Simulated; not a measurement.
Consider ZrO2.

The calculation's input:

```
crystal:
  lattice:
    - [0.0, 2.535, 2.535]
    - [2.535, 0.0, 2.535]
    - [2.535, 2.535, 0.0]
  atoms:
    - { symbol: Zr, position: [-0.0443786982, -0.0443786982, 0.0443786982] }
    - { symbol: O, position: [0.25, 0.25, 0.25] }
    - { symbol: O, position: [0.75, 0.75, 0.75] }
basis:
  ecutwfc: 420
kpoints:
  mp_grid: { grid: [8, 8, 8] }
hamiltonian:
  xc: pbe
scf:
  occupations: { method: gaussian, width: 0.05 }
output:
  forces: true
  stress: true
  eigenvalues: true
  write_density: true
  write_potential: true
  elf: true
  volumetric_format: npy
```

Launched as:

```sh
dft run input.yaml --threads 1 --pin off --max-ram 2560MiB --backend cpu --events-out ev --progress --plain --runs-dir out
```

Below, planes, directions and counts refer to the conventional cell (a = 3.59 Å, b = 3.59 Å, c = 5.07 Å, α = 90.00°, β = 90.00°, γ = 90.00°).

Space group I4mm; changed on purpose from its base cell (atom 1 (Zr) moved by (+0.000, -0.225) A along [1 1 0] and z); not relaxed (largest force 1.6 eV/Å); computed pressure about 12 GPa in this cell.

Theory: DFT PBE, scalar-relativistic, plane waves, PAW.

**Predict the valence pseudo-density and electron localisation function between the atoms.**

Zr–O (2.07 Å): ρ at the midpoint is about 0.72 e/Å³; the ELF peaks at about 0.85 in the valence shell of O, 0.6 Å from its nucleus, and drops to about 0.25 between the two atoms: no shared electron pair shows on this line.
Zr–O (2.33 Å): ρ at the midpoint is about 0.38 e/Å³; the ELF peaks at about 0.85 in the valence shell of O, 0.6 Å from its nucleus, and drops to about 0.15 between the two atoms: no localised pair shows between them.

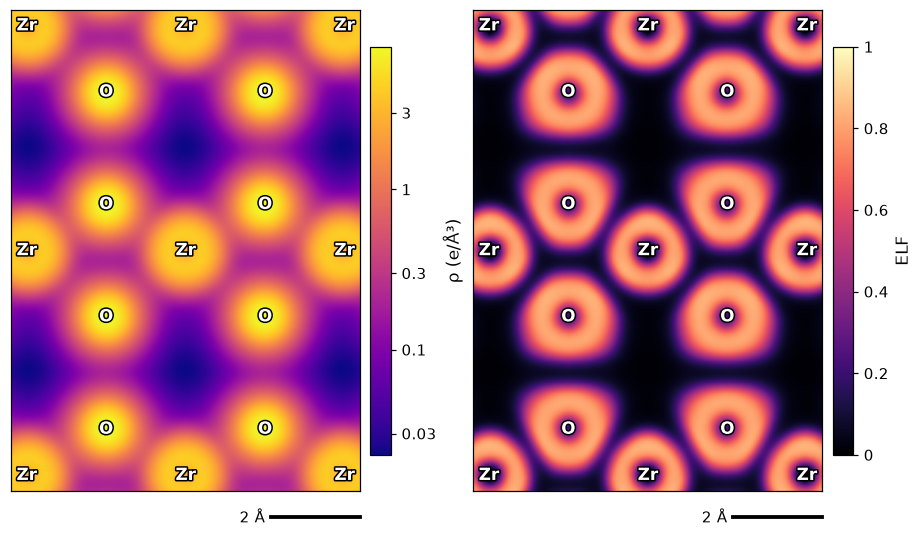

Computed valence pseudo-density and electron localisation function on the (100) plane of the conventional cell, in this order. 

In a PAW calculation such maps are meaningful between the atoms, not at the nuclei.

The PBE single point behind this (3 atoms in its input) needed 2.4 s (wall time) on one thread of Intel Xeon Platinum 8488C (Sapphire Rapids), with a peak memory of 0.39 GiB. The host was shared, and the program was a development build.
